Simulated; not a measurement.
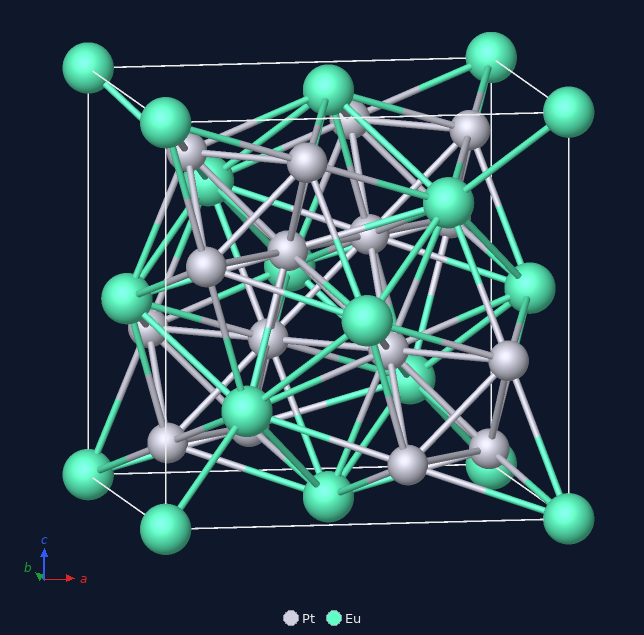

The image is a ball-and-stick drawing of a crystal, viewed slightly off an axis. The conventional unit cell is drawn as a box.

The lattice constants are a = 7.619 Å, b = 7.619 Å, c = 7.619 Å, α = 90.00°, β = 90.00°, γ = 90.00°.

Bonds are drawn for Eu–Eu up to 3.62 Å, Eu–Pt up to 3.54 Å, Pt–Pt up to 3.02 Å (cut-off distances).

The composition is EuPt$_{2}$.

> Lattice type?

Face-centred cubic.

> Which space group does it belong to?

Fd-3m (No. 227), with Pt on 16d and Eu on 8a.

> Structure type?

Cubic Laves phase (C15, MgCu₂ type).

> Give the coordination environment of Pt.

Each Pt has six Pt and six Eu (about 2.7 Å to Pt, 3.2 Å to Eu).

> What kind of network do the bonds form?

The bonds build a three-dimensional framework.

The structure is a structure as deposited in the Crystallography Open Database, scaled to 99.1 % of the listed volume; no relaxation was done. It was the input of a calculation with the program.

At this level of theory the cell isn't at rest (compressed, at 11 GPa), so its distances can differ from those at equilibrium, the more so the softer the solid.

Timing: the run behind this (12 atoms in its input) took 64 s of wall time on 2 threads (processor not recorded). The program was a development build.
